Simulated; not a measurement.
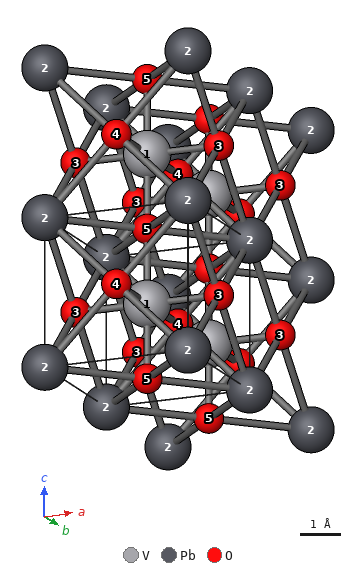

A crystal of VPbO3 (a generated structure, set up in Pm-3m) (coarse preliminary run), before the relaxation. A ball-and-stick model of the cell of the calculation, repeated 1 × 2 × 2 with one cell outlined, seen from a free direction.

Case: Sn → Pb, Ta → V on all its sites, cell and atoms relaxed.

Computed with DFT PBEsol, scalar-relativistic, plane waves, PAW.

The input:
```yaml
crystal:
  lattice:
    - [3.9737985413, 0.0, 0.0]
    - [0.0, 3.9737985413, 0.0]
    - [0.0, 0.0, 3.9737985413]
  atoms:
    - { symbol: V, position: [0.5, 0.5, 0.5], spin: 0.55 }
    - { symbol: Pb, position: [0.0, 0.0, 0.0] }
    - { symbol: O, position: [0.0, 0.5, 0.5] }
    - { symbol: O, position: [0.5, 0.0, 0.5] }
    - { symbol: O, position: [0.5, 0.5, 0.0] }
basis:
  ecutwfc: 420
kpoints:
  mp_grid: { grid: [6, 6, 6] }
hamiltonian:
  xc: pbesol
scf:
  occupations: { method: gaussian, width: 0.1 }
output:
  forces: true
  stress: true
  eigenvalues: true
  populations: true
magnetization:
  spin_polarized: true
relax:
  adjacent_minimum: "off"
  f_tol: 0.05
  max_steps: 60
  cell: { stress_tol: 0.5 }
```

Run as
```bash
dft run input.yaml --threads 1 --pin off --max-ram 2560MiB --backend cpu --events-out ev --progress --plain --runs-dir out
```

### What does the optimiser find from here?

Over 2 accepted moves (4 points after the start) the energy falls by 62.9 meV per atom. All forces vanish by symmetry, so only the cell relaxes. Pressure: −15.83 GPa at the start and 0.13 GPa at the end. At 2 points the geometry stayed and the basis and grid were re-selected for the new cell (energy shift of 2.9 meV per atom at most each time). No atom moves by more than 0.005 Å relative to the cell. The volume changes by −9.3 %, with a = b = c 3.974 → 3.846 Å (−3.2 %). Among the contacts that change: Pb2–O3 2.810 → 2.720 Å, V1–O3 1.987 → 1.923 Å. The space group stays Pm-3m (No. 221).

The end point in the same view:

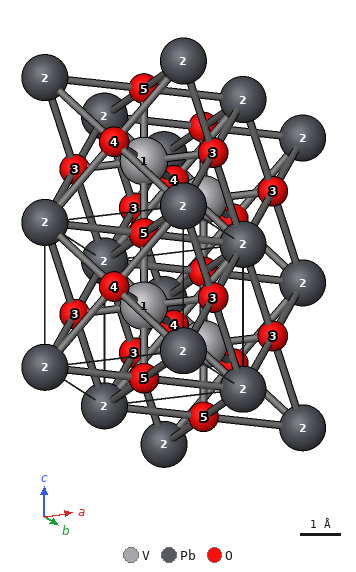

The PBEsol cell relaxation behind this (5 atoms in its input) took 30 s of wall time on one thread of Arm Neoverse V1, with a peak memory of 0.38 GiB. The host was shared, so the time is rough. The program was a development build.
